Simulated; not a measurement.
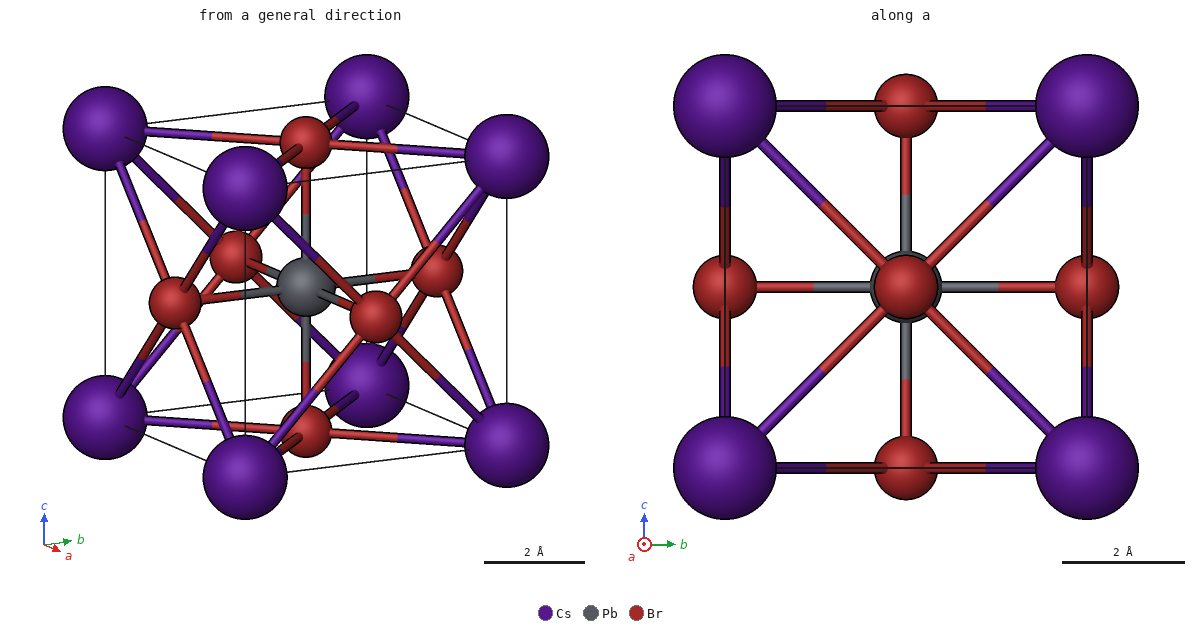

We look at a ball-and-stick model of the crystal from a general direction and along the a axis. The wireframe shows the conventional unit cell.

Edges and angles: a = 5.943 Å, b = 5.943 Å, c = 5.943 Å, α = 90.00°, β = 90.00°, γ = 90.00°.

Which compound is drawn?

Answer. CsPbBr$_{3}$. The cell holds 1 Cs, 1 Pb, 3 Br, counting shared atoms by their share.

Identify the space group.

Answer. Pm-3m (No. 221), with Cs on 1a, Pb on 1b and Br on 3c.

Which prototype does it follow?

Answer. Cubic perovskite.

How far does the bonding extend?

Answer. The bonds build a three-dimensional framework.

The structure comes from a structure as deposited in the Crystallography Open Database. Earlier steps of the study may have refined or changed the cell and positions. The program was used for an electronic-structure calculation on it.
